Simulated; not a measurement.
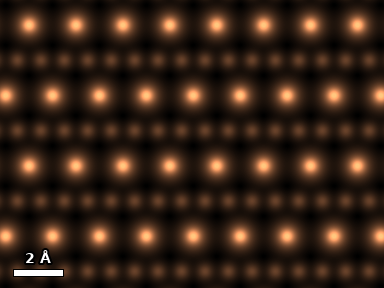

Map of the projected electrostatic potential of TaF$_{3}$. Computed as the sum of neutral-atom potentials (tabulated electron scattering factors, B = 0.3 Å²) projected along the beam and smoothed by 0.25 Å; brighter is more positive. The display is stretched by a gamma of 0.6; percentages refer to the linear signal.

What two-dimensional lattice does the image show, and how large is its cell?

Answer. The pattern repeats on a centred rectangular net of 1.9 × 5.8 Å.

Which plane group does this projection have?

Answer. c2mm: perpendicular mirror lines on a centred net, with further twofold points between them.

How many columns does the smallest repeating cell hold, and how many levels of brightness?

Answer. 3 columns in the primitive cell of 5.7 Å², with 2 levels of brightness (about 100, 15 % of the brightest, counted from the darkest point).

The crystal is TaF₃ (Pm-3m, No. 221) seen along [221]. Atomic positions: the end point of a relaxation with DFT, PAW plane waves, pbe.

The run behind this (4 atoms in its input) needed 32 s of wall time on 2 threads (processor not recorded). Launch command: `dft run input.yaml --threads 2 --pin off --max-ram 3584MiB --backend cpu --events-out ev --progress --plain --runs-dir out`. The program was a development build.
